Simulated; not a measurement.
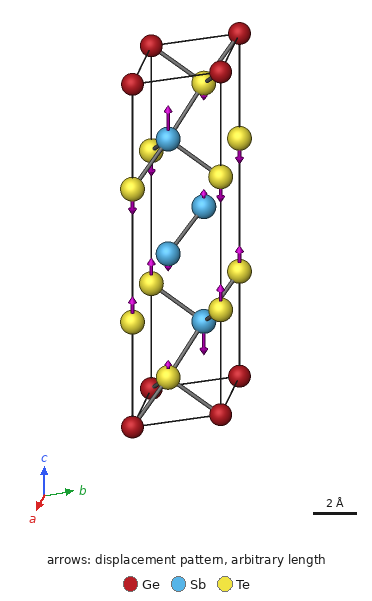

Lattice vibrations of a crystal of GeSb4Te4, at the zone centre. The optical levels lie at 17 (×2), 32 (×2), 33, 46, 50 (×2), 64 (×2), 83, 96 (×2), 103 (×2), 110, 111 (×2), 118, 144 (×2), 157, 159, 172 cm⁻¹. One mode is drawn. The purple arrows are the displacements of the atoms (eigenvector over the root of the mass), of arbitrary overall length and sign. A ball-and-stick model of the cell of the calculation, seen from a free direction.

Level of theory: DFT PBE, scalar-relativistic, plane waves, PAW. (plane-wave cutoff 420 eV; k-point mesh 12 × 12 × 2; occupations gaussian; smearing width 0.01 eV; no spin polarisation)

Frequencies are those without the non-analytic (LO–TO) term.

### Which of these frequencies is the drawn mode's?

The level at 159 cm⁻¹. This is the A₁g mode, optical level 15 of 16, counted from below, Raman-active by symmetry. The Ge atoms stay at rest; all motion is along c; atoms of one kind move against one another, with no net shift of any sublattice; the kinetic energy is shared as Sb 64 %, Te 36 %.

Limits of the set-up: layers or molecules are held without a dispersion correction, so any spacing between them is unreliable.

Run time: the PBE phonon run behind this took 6.4 min on 4 threads of Intel Xeon 6975P-C (Granite Rapids), with a peak memory of 6.1 GiB. Launch command: `dft run input.yaml --threads 4 --pin off --max-ram 12288MiB --backend cpu --events-out ev --progress --plain --runs-dir out`. The host was shared, so the time is rough. The program was a development build.
